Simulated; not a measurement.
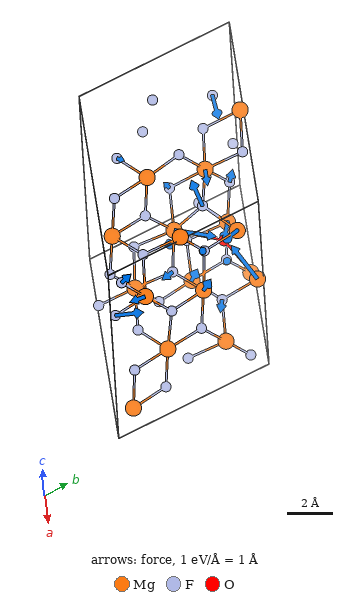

Starting geometry of a defect cell of composition Mg$_{16}$OF$_{32}$ (cell charge −2) with the computed forces as blue arrows. The picture is a ball-and-stick view of the cell of the calculation (origin shifted), seen from a free direction.

Case: O interstitial, charge -2, atoms relaxed at the host's cell.

All numbers below come from DFT PBE, scalar-relativistic, plane waves, PAW. Set-up: plane-wave cutoff 420 eV; k-point mesh 2 × 2 × 2; occupations gaussian; smearing width 0.01 eV; mesh shifted by (0.5, 0.5, 0.5); no spin polarisation; atoms relaxed in a fixed cell; force threshold 0.025 eV/Å; at most 45 steps.

> Is this structure relaxed? If not, where do the atoms go?

It isn't relaxed: the largest force vector, on Mg atoms, is 1.99 eV/Å. The final displacements follow the starting forces only in part (cosine between the two patterns 0.82). The energy falls by 1.423 eV per cell of the calculation in 4 accepted moves (5 points after the start). Largest force component: 1.8 eV/Å at the start, 0.019 eV/Å at the end. 1 step only repeated the SCF at the same geometry. The largest moves, 0.24 Å, are those of Mg atoms. By element the largest moves are Mg 0.24 Å, F 0.13 Å. O stays in place. The cell stays as it was. Some distances before and after: Mg–O 2.312 → 2.077 Å, F–Mg 2.118 → 2.297 Å, F–Mg 2.110 → 2.271 Å, F–Mg 2.062 → 2.120 Å. Among the angles between lasting bonds that change: Mg–F–Mg 112.8° → 97.5°, Mg–F–Mg 126.0° → 119.9°, F–Mg–F 166.8° → 162.8°.

Limits of the set-up: the cell is charged, on a uniform background, and energies carry no finite-size correction.

The PBE relaxation behind this (49 atoms in its input) took 2.5 min (wall time) on 4 threads (processor not recorded). Command: `dft run input.yaml --threads 4 --pin off --max-ram 6144MiB --backend cpu --events-out ev --progress --plain --runs-dir out`. The program was a development build.
